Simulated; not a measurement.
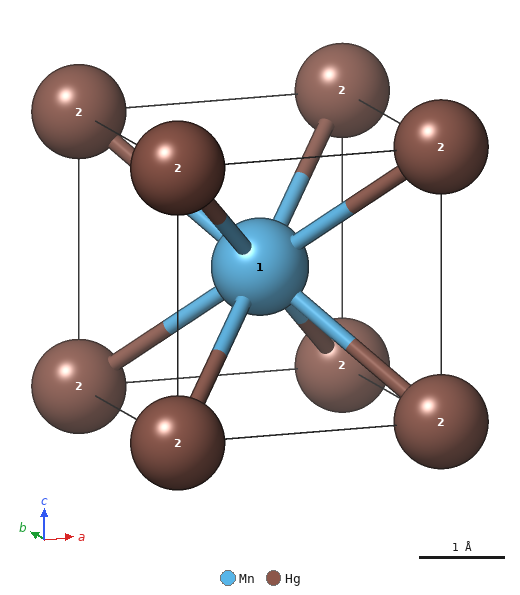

Reference structure: crystalline MnHg (set up in Pm-3m). The picture is a ball-and-stick view of the cell of the calculation, seen slightly off an axis.

Computed with DFT PBE, scalar-relativistic, plane waves, PAW. (plane-wave cutoff 420 eV; k-point mesh 16 × 16 × 16; occupations gaussian; smearing width 0.1 eV; collinear spin)

The variant: Strain along c alone, +4.5 %, is applied. Symmetry leaves the atoms no freedom, so this is a single point.

**What does the calculation give for the changed structure?**

Among the bonded contacts that change: Mn–Mn 3.324 → 3.324 to 3.474 Å, Hg–Mn 2.879 → 2.923 Å. The space group (tolerance 0.01 Å) goes from Pm-3m (No. 221) to P4/mmm (No. 123). It costs 8.8 meV per atom. Pressure: −0.1 GPa before, −3.0 GPa after. The principal stresses (compression positive) are −3.3 GPa along c and −2.8 GPa across it. All forces vanish by symmetry. The absolute magnetisation per cell goes from 4.18 to 4.27 μB (net moment 3.93 and 4.02 μB).

The changed structure in the same view:

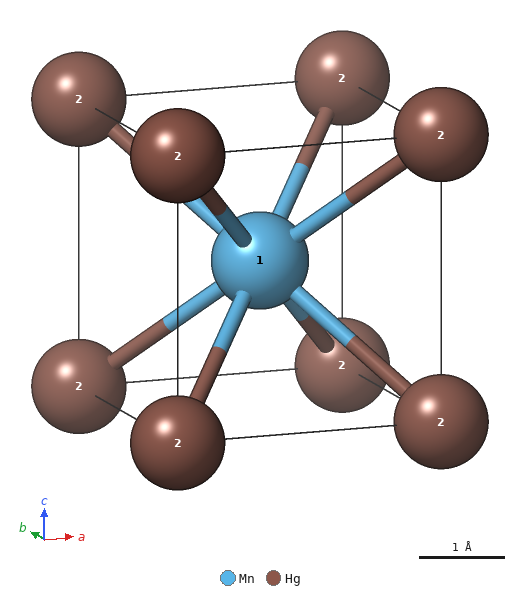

Time and hardware: of two of the runs behind this (PBE single point; inputs of 2 atoms), the shorter took 18 s of wall time and the longer 49 s, on one thread of Arm Neoverse V2. Launch command: `dft run input.yaml --threads 1 --pin off --max-ram 2560MiB --backend cpu --events-out ev --progress --plain --runs-dir out`. The hosts were shared, and the program was a development build.
